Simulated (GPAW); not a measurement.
# Zn (Fm-3m) in GPAW: notebook

Aim: see how the results for Zn move with the level of theory and the settings. Levels: PBE, LDA. Tasks: single point.

All numbers are computed with GPAW 26.7.0; they aren't measurements. Logs are shortened: lines on timing, memory, paths and dates and some standing lists are left out, and cuts for length are marked. The log counts tension as positive stress, the text compression.

**1. Starting point**

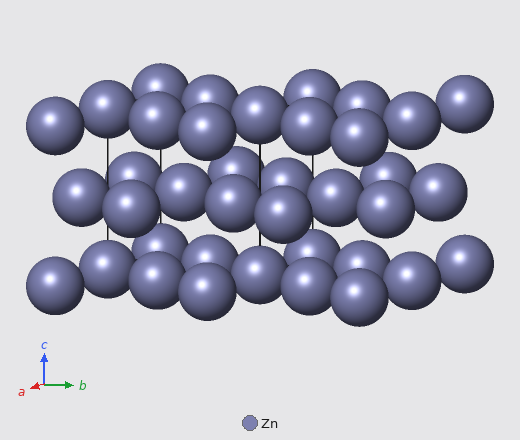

The structure, seen slightly off an axis (zinc blue).

This isn't the form of Zn at room conditions, which is hcp.

**2. Single point, PBE**

Input file run.py:

```python
from ase.dft.bandgap import bandgap
from ase.io import read, write
from ase.units import GPa
from gpaw import GPAW, PW

atoms = read('POSCAR')

calc = GPAW(mode=PW(450),
            xc='PBE',
            kpts={'size': (9, 9, 9), 'gamma': True},
            occupations={'name': 'fermi-dirac', 'width': 0.05},
            nbands=13,
            maxiter=120,
            txt='gpaw.txt')
atoms.calc = calc
energy = atoms.get_potential_energy()
forces = atoms.get_forces()
stress = atoms.get_stress()
calc.write('gs.gpw')
write('result.traj', atoms)
print(f'Energy: {energy:.6f} eV')
print('Forces (eV/A):')
print(forces.round(4))
print('Stress (GPa):', (stress / GPa).round(3))
print('Fermi level:', round(calc.get_fermi_level(), 4), 'eV')
print(f'Gap: {bandgap(calc)[0]:.4f} eV, direct: {bandgap(calc, direct=True)[0]:.4f} eV')
```

Input file POSCAR:

```
Zn
1.0
    0.0000000000      1.9647760000      1.9647760000
    1.9647760000      0.0000000000      1.9647760000
    1.9647760000      1.9647760000      0.0000000000
Zn
1
Direct
    0.0000000000      0.0000000000      0.0000000000
```

Potentials or basis: GPAW PAW data sets (gpaw-data 1.2.1), pw.

On the command line:

```
$ OMP_NUM_THREADS=1 python run.py
```

gpaw.txt:

```text
__  _  _
 | _ |_)|_||  |
 |__||  | ||/\| - 26.7.0

Input parameters:
  mode=PW(ecut=450.00000000000006),
  kpts=MonkhorstPack(size=(9, 9, 9), gamma=True),
  maxiter=120,
  nbands=13,
  occupations=Occupations(name='fermi-dirac', width=0.05),
  xc=XC(name='PBE')

Diagonalizing LCAO Hamiltonian
Converting LCAO to pw mode

       Zn

Atoms  # Å, Bohr magnetons
|   | symbol |        x |        y |        z |    initial magnetic moments |
|---|--------|----------|----------|----------|-----------------------------|
| 0 |     Zn | 0.000000 | 0.000000 | 0.000000 | ( 0.0000,  0.0000,  0.0000) |

Unit cell  # Å
| periodic |        x |        y |        z |  lengths |    angles |
|----------|----------|----------|----------|----------|-----------|
|      yes | 0.000000 | 1.964776 | 1.964776 | 2.778613 | 60.000000 |
|      yes | 1.964776 | 0.000000 | 1.964776 | 2.778613 | 60.000000 |
|      yes | 1.964776 | 1.964776 | 0.000000 | 2.778613 | 60.000000 |

Number of symmetries: 48
Symmetry operations  # r_c * U_cc + t_c -> r_c
|    | kind |            matrix            |
|----|------|------------------------------|
|  0 |  σ   |  1, 0, 0,  1, 0,-1,  1,-1, 0 |
|  1 |  C2  |  1, 0, 0,  1,-1, 0,  1, 0,-1 |
|  2 |  E   |  1, 0, 0,  0, 1, 0,  0, 0, 1 |
|  3 |  σ   |  1, 0, 0,  0, 0, 1,  0, 1, 0 |
|  4 |  C4  |  1, 0,-1,  1, 0, 0,  1,-1, 0 |
|  5 |  S6  |  1, 0,-1,  1,-1, 0,  1, 0, 0 |
|  6 |  σ   |  1, 0,-1,  0, 1,-1,  0, 0,-1 |
|  7 |  C3  |  1, 0,-1,  0, 0,-1,  0, 1,-1 |
|  8 |  S6  |  1,-1, 0,  1, 0, 0,  1, 0,-1 |
|  9 |  C4  |  1,-1, 0,  1, 0,-1,  1, 0, 0 |
| 10 |  C3  |  1,-1, 0,  0,-1, 1,  0,-1, 0 |
| 11 |  σ   |  1,-1, 0,  0,-1, 0,  0,-1, 1 |
| 12 |  σ   |  0, 1, 0,  1, 0, 0,  0, 0, 1 |
| 13 |  C4  |  0, 1, 0,  0, 1,-1, -1, 1, 0 |
| 14 |  C3  |  0, 1, 0,  0, 0, 1,  1, 0, 0 |
| 15 |  S6  |  0, 1, 0, -1, 1, 0,  0, 1,-1 |
| 16 |  C2  |  0, 1,-1,  1, 0,-1,  0, 0,-1 |
| 17 |  σ   |  0, 1,-1,  0, 1, 0, -1, 1, 0 |
| 18 |  S4  |  0, 1,-1,  0, 0,-1,  1, 0,-1 |
| 19 |  C4  |  0, 1,-1, -1, 1, 0,  0, 1, 0 |
| 20 |  C3  |  0, 0, 1,  1, 0, 0,  0, 1, 0 |
| 21 |  σ   |  0, 0, 1,  0, 1, 0,  1, 0, 0 |
| 22 |  S6  |  0, 0, 1,  0,-1, 1, -1, 0, 1 |
| 23 |  C4  |  0, 0, 1, -1, 0, 1,  0,-1, 1 |
| 24 |  S4  |  0, 0,-1,  1, 0,-1,  0, 1,-1 |
| 25 |  C3  |  0, 0,-1,  0, 1,-1,  1, 0,-1 |
| 26 |  C2  |  0, 0,-1,  0,-1, 0, -1, 0, 0 |
| 27 |  S6  |  0, 0,-1, -1, 0, 0,  0,-1, 0 |
| 28 |  S4  |  0,-1, 1,  1,-1, 0,  0,-1, 0 |
| 29 |  C4  |  0,-1, 1,  0, 0, 1, -1, 0, 1 |
| 30 |  C2  |  0,-1, 1,  0,-1, 0,  1,-1, 0 |
| 31 |  σ   |  0,-1, 1, -1, 0, 1,  0, 0, 1 |
| 32 |  C3  |  0,-1, 0,  1,-1, 0,  0,-1, 1 |
| 33 |  S6  |  0,-1, 0,  0, 0,-1, -1, 0, 0 |
| 34 |  S4  |  0,-1, 0,  0,-1, 1,  1,-1, 0 |
| 35 |  C2  |  0,-1, 0, -1, 0, 0,  0, 0,-1 |
| 36 |  C2  | -1, 1, 0,  0, 1, 0,  0, 1,-1 |
| 37 |  S6  | -1, 1, 0,  0, 1,-1,  0, 1, 0 |
| 38 |  S4  | -1, 1, 0, -1, 0, 1, -1, 0, 0 |
| 39 |  C3  | -1, 1, 0, -1, 0, 0, -1, 0, 1 |
| 40 |  S6  | -1, 0, 1,  0, 0, 1,  0,-1, 1 |
| 41 |  C2  | -1, 0, 1,  0,-1, 1,  0, 0, 1 |
| 42 |  C3  | -1, 0, 1, -1, 1, 0, -1, 0, 0 |
| 43 |  S4  | -1, 0, 1, -1, 0, 0, -1, 1, 0 |
| 44 |  C2  | -1, 0, 0,  0, 0,-1,  0,-1, 0 |
| 45 |  i   | -1, 0, 0,  0,-1, 0,  0, 0,-1 |
| 46 |  σ   | -1, 0, 0, -1, 1, 0, -1, 0, 1 |
| 47 |  C2  | -1, 0, 0, -1, 0, 1, -1, 1, 0 |

BZ-sampling:
  Number of BZ points: 729
  Number of IBZ points: 35

  Monkhorst-Pack size: [9, 9, 9]
  Monkhorst-Pack shift: [0, 0, 0]

K-points  # in reciprocal-cell coordinates
|     |                                coordinates |     weight |
|-----|--------------------------------------------|------------|
|   0 | (  0.00000000,   0.00000000,   0.00000000) | 0.00137174 |
|   1 | (  0.11111111,   0.11111111,   0.00000000) | 0.00823045 |
|   2 | (  0.11111111,   0.11111111,   0.11111111) | 0.01097394 |
|   3 | (  0.22222222,   0.11111111,   0.11111111) | 0.01646091 |
|   4 | (  0.22222222,   0.22222222,   0.00000000) | 0.00823045 |
|   5 | (  0.22222222,   0.22222222,   0.11111111) | 0.03292181 |
|   6 | (  0.22222222,   0.22222222,   0.22222222) | 0.01097394 |
|   7 | (  0.33333333,   0.22222222,   0.11111111) | 0.03292181 |
|   8 | (  0.33333333,   0.22222222,   0.22222222) | 0.03292181 |
|   9 | (  0.33333333,   0.33333333,  -0.33333333) | 0.01646091 |
| ... |                                            |            |
|  34 | (  0.44444444,   0.44444444,   0.44444444) | 0.01097394 |

Plane wave coefficients: 335
Cutoff: 450.00000000000006 eV

Spin-components: 1 (collinear spins)
Bands:           13
Projectors:      6
Spin-degeneracy: 2
Datatype:        complex128

Parallelization:
  kpt:    1
  domain: 1
  band:   1

Density:
  Valence electrons: 12.0
  Components: 1
  Grid points: [14 14 14]
  Charge: 0.0  # |e|

Potential:
  Grid points: [14 14 14]

species:
  Zn:
    name:    Zinc
    Z:       30.0
    valence: 12
    core:    18
    charge:  0.0  # [|e|]
    compensation charges:
      type: gauss
      rc: 0.37  # [Å]
      lmax: 2
    cutoffs:
      filter: 2.14  # [Å]
      core: 2.28  # [Å]
    projectors
    | kind |    occ | energy [eV] | rcut [Å] |
    |------|--------|-------------|----------|
    |   4s |  2.000 |      -5.977 |    1.286 |
    |   4p |  0.000 |      -1.117 |    1.270 |
    |   3d | 10.000 |     -10.142 |    1.180 |
    |    s |        |      21.234 |    1.286 |
    |    p |        |      26.095 |    1.270 |
    |    d |        |      17.070 |    1.180 |

    Using partial waves for Zn as LCAO basis

Reference energy: -48861.326653  # eV

eigensolver:
  PPCG
  Converge bands: occupied
  niter=2

density mixing:
  MSR1-Mixer
  Pratt-step length: 0.05
  Maximum mixing coefficient: 0.75
  Old densities: 10
  SVD Regularization: 0.005
  Good broyden scale: 1.0
  Trust region scale: 1.0
  Backstep threshold: 4.0
  History deletion threshold: 6.0
  Fourier metric: weight=20.0, sigma=0.015

occupation numbers:
  Fermi-Dirac:
    width: 0.0500  # eV

poisson solver:
  ecut: 3600.0000000000005  # eV

xc functional:
  name: PBE with 2 nearest neighbor stencil

convergence criteria:
- Maximum [total energy] change in last 3 cyles: 0.0005 eV / valence electron
- Maximum integral of absolute [dens]ity change: 0.0001 electrons / valence electron
- Maximum integral of absolute [eigenst]ate change: 4e-08 eV^2 / valence electron
maximum number of iterations: 120

SCF iterations
|iter     | |      energy | eigst |  dens |
|---------|-|-------------|-------|-------|
|iter:   1| |   -1.221083 | -0.27 |       |
|iter:   2| |   -1.197277 | -3.13 | -1.42 |
|iter:   3| |   -1.141697 | -2.01 | -1.46 |
|iter:   4| |   -1.143618 | -3.58 | -1.91 |
|iter:   5| |   -1.144005c| -3.46 | -2.26 |
|iter:   6| |   -1.144027c| -5.60 | -3.78 |
|iter:   7| |   -1.144031c| -6.01 | -3.82 |
|iter:   8| |   -1.144031c| -8.33c| -4.82c|

Converged in 8 steps
Energy contributions relative to reference atoms: (reference = -48861.326653)

Energy contributions:
  Kinetic:          -1.031119
  Coulomb:           2.648084
  Zero:             -0.019894
  External:          0.000000
  Xc:               -2.739737
  Entropy:          -0.002729
  Spinorbit:         0.000000
  ----------------------------
  Free energy:      -1.145396
  Extrapolated:     -1.144031

dipole moment: (-7.552292, -7.552292, -7.552292)  # |e|*Ang

Fermi level: 6.545
Eigenvalues  # (at kpt = [0.000, 0.000, 0.000])
| band index |      eig [eV] | occ [0-2] |
|------------|---------------|-----------|
|          0 |        -3.700 |     2.000 |
|          1 |        -0.932 |     2.000 |
|          2 |        -0.932 |     2.000 |
|          3 |        -0.932 |     2.000 |
|          4 |        -0.555 |     2.000 |
|          5 |        -0.555 |     2.000 |
|          6 |        24.874 |     0.000 |
|          7 |        24.874 |     0.000 |
|          8 |        24.874 |     0.000 |
|          9 |        25.303 |     0.000 |
|         10 |        27.426 |     0.000 |
|         11 |        27.426 |     0.000 |
|         12 |        27.426 |     0.000 |

No gap
No difference between direct/indirect transitions

Forces  # eV/Ang
|        x |        y |       z |
|----------|----------|---------|
| -0.00000 | -0.00000 | 0.00000 |  # Zn   0

Stress tensor  # eV/Ang^3
|        x |        y |        z |
|----------|----------|----------|
| 0.007338 | 0.000000 | 0.000000 |
| 0.000000 | 0.007338 | 0.000000 |
| 0.000000 | 0.000000 | 0.007338 |

# Writing to gs.gpw (mode='')
```

Wall time 4.5 s (1 thread of Arm Neoverse V1, shared host); peak memory 0.12 GiB.

Results:

| Item | Value |
| --- | --- |
| Free energy | -1.1454 eV |
| Pressure | -1.2 GPa |
| Band gap on the k mesh | none (metal or under the smearing width) |

Caveat: the cutoff is short for stress and forces, so pressures can be off by a GPa or more.

**3. Single point, LDA**

run.py: that of step 2 with these lines changed.

```diff
@@ -7,4 +7,4 @@
 
-calc = GPAW(mode=PW(450),
-            xc='PBE',
+calc = GPAW(mode=PW(500),
+            xc='LDA',
             kpts={'size': (9, 9, 9), 'gamma': True},
```

POSCAR is that of step 2.

Potentials or basis: the program's PAW data sets (release 1.2.1) made for this functional, pw.

On the command line:

```
$ OMP_NUM_THREADS=1 python run.py
```

Run time: 3.5 s. Hardware: 1 thread of Arm Neoverse V2, shared host; peak memory 0.14 GiB.

Results (log left out):

```
Free energy            : -1.8751 eV
Pressure               : -9.0 GPa
Band gap on the k mesh : none (metal or under the smearing width)
```

Levels at points of the mesh, in eV from the Fermi level:
```csv
k point,band 2,band 3,band 4,band 5,band 6,band 7,band 8,band 9
"(0.00, 0.00, 0.00)",-7.49,-7.49,-7.49,-7.11,-7.11,18.21,18.21,18.21
```

Caveat: the cutoff is short for stress and forces, so pressures can be off by a GPa or more.
